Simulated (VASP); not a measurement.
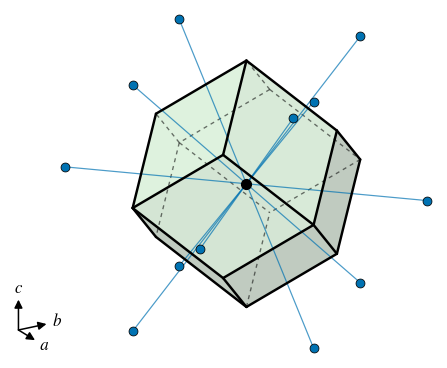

Crystal: CaNi₂, the end point of a relaxation with VASP, VASP Kohn-Sham DFT of a periodic cell, revPBE with D4, VASP PAW PBE potentials, recommended. The Wigner–Seitz cell of the crystal's lattice, with lines to the lattice points that define its faces. Symmetry computed with spglib at a tolerance of 0.002 Å; standard conventional cell.

a = 7.147 Å, b = 7.147 Å, c = 7.147 Å, α = 90.00°, β = 90.00°, γ = 90.00°; space group Fd-3m, No. 227, origin choice 1.

### What is the cell's combinatorial type?

A rhombic dodecahedron: 12 faces (12 with 4 edges), 24 edges, 14 vertices. Its volume is that of the primitive cell, 91.3 Å³.

### Which lattice vectors do the faces bisect?

| example | length (Å) | faces | edges of each | area (Å²) |
| --- | --- | --- | --- | --- |
| 1/2 a + 1/2 b | 5.05 | 12 | 4 | 9.0 |

The revPBE+D4 cell relaxation behind this (6 atoms in its input) took 5.2 min (wall time) on one MPI rank of AMD EPYC 9R45 (Zen 5). The command was `mpirun -np 1 vasp_std > vasp.out`. The host was shared, so the time is rough.
